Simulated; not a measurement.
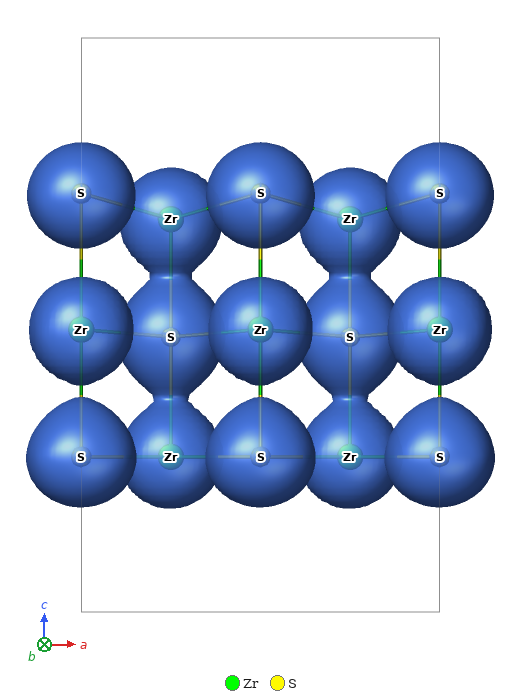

*ZrS (slab). Isosurface of the valence electron density at 0.4 e/Å³ (blue), seen along the b axis. Sticks mark near contacts.*

Relaxed with some atoms or directions held in place (force components of up to 1.1 eV/Å remain).

Method: DFT PBE, scalar-relativistic, plane waves, PAW.

```
CELL_PARAMETERS angstrom
3.69712 0.00000 0.00000
0.00000 3.69712 0.00000
0.00000 0.00000 22.22852
ATOMIC_POSITIONS crystal
Zr 0.50000 0.50000 0.38239
S 0.00000 0.00000 0.38239
Zr 0.00000 0.00000 0.50050
S 0.50000 0.50000 0.49363
Zr 0.50000 0.50000 0.60291
S 0.00000 0.00000 0.62709
```

### Which contacts does the surface bridge?

At this value the density breaks into separate islands; it holds about 75 % of the electrons treated as valence (semicore included). It bridges the shortest Zr–S (2.43 Å) and Zr–S (2.47 Å) contacts, where the density stays above the isovalue. It is pinched off along the shortest Zr–S (2.61 Å) and Zr–S (2.67 Å) contacts. On the grid the lowest density along these lines, outside the cores, is 0.51 e/Å³ (Zr–S, 2.43 Å), 0.48 e/Å³ (Zr–S, 2.47 Å), 0.35 e/Å³ (Zr–S, 2.61 Å) and 0.31 e/Å³ (Zr–S, 2.67 Å).

### Does the calculation make it a metal, or give it a gap?

It is metallic or semimetallic at this level of theory: no gap opens.

Run time: a run of the PBE relaxation behind this (6 atoms in its input) needed 2.8 min (wall time) on one thread of Intel Xeon at 2.7 GHz, with a peak memory of 0.51 GiB. Launch command: `dft run input.yaml --threads 1 --pin off --max-ram 2560MiB --backend cpu --events-out ev --progress --plain --runs-dir out`. The host was shared with other jobs. The program was a development build.
